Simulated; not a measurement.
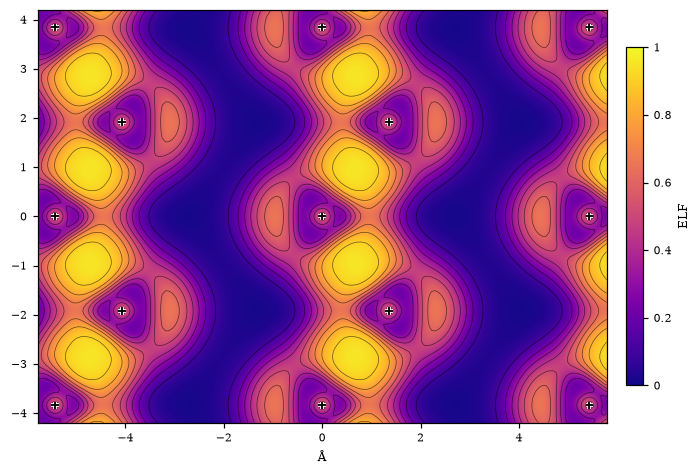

The electron localisation function on a plane through atoms (crosses mark nuclei in the plane).

Method: DFT PBEsol, scalar-relativistic, plane waves, PAW.

Candidates:
A. Si, a = 5.43 Å, b = 5.43 Å, c = 5.43 Å, α = 90.00°, β = 90.00°, γ = 90.00°. Space group Fd-3m; a cell that goes back to a database of computed crystals (as listed there, or changed since), not necessarily the ambient phase.
B. Si32N (cell charge −1, with a compensating background) (cell with a defect), a = 9.41 Å, b = 9.41 Å, c = 9.41 Å, α = 109.47°, β = 109.47°, γ = 109.47°. 

Q: Which candidate gave the map?

A: Candidate A: Si on the (110) plane of the conventional cell, which holds Si. Si–Si (2.35 Å): the ELF peaks at about 0.95 between the atoms, as expected for localised, covalent bonding.

Wall times: PBEsol cell relaxation (2 atoms), 1.1 s on 4 threads of Arm Neoverse V2; PBEsol relaxation (33 atoms), 3.9 min on 4 threads of virtual AMD Turin (Zen 5). Each time covers all that its run computed. The hosts were shared with other jobs. The program was a development build.
